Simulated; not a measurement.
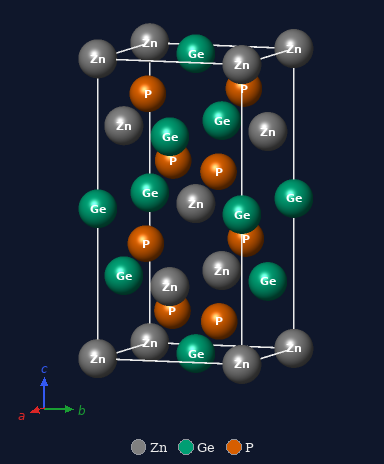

A spheres-only picture of a crystal structure, seen slightly off an axis. Atoms at the boundary of the conventional unit cell (the box) are drawn once for each face, edge or corner they touch.

Edges and angles: a = 5.61 Å, b = 5.61 Å, c = 11.05 Å, α = 90.00°, β = 90.00°, γ = 90.00°.

The composition is ZnGeP2.

**State the lattice type.**

Body-centred tetragonal.

**Identify the space group.**

I-42d (No. 122), with Zn on 4a, Ge on 4b and P on 8d.

**Give the prototype.**

Chalcopyrite.

Origin of the cell: a structure listed in the Materials Project. The cell was then strained or its atoms displaced on purpose. It was run through an electronic-structure code as a DFT input.

Timing: the PBE single point behind this (8 atoms in its input) took 9.5 s on 2 threads of AMD EPYC 7R13 (Zen 3), with a peak memory of 0.75 GiB. The host was shared with other jobs. The program was a development build.
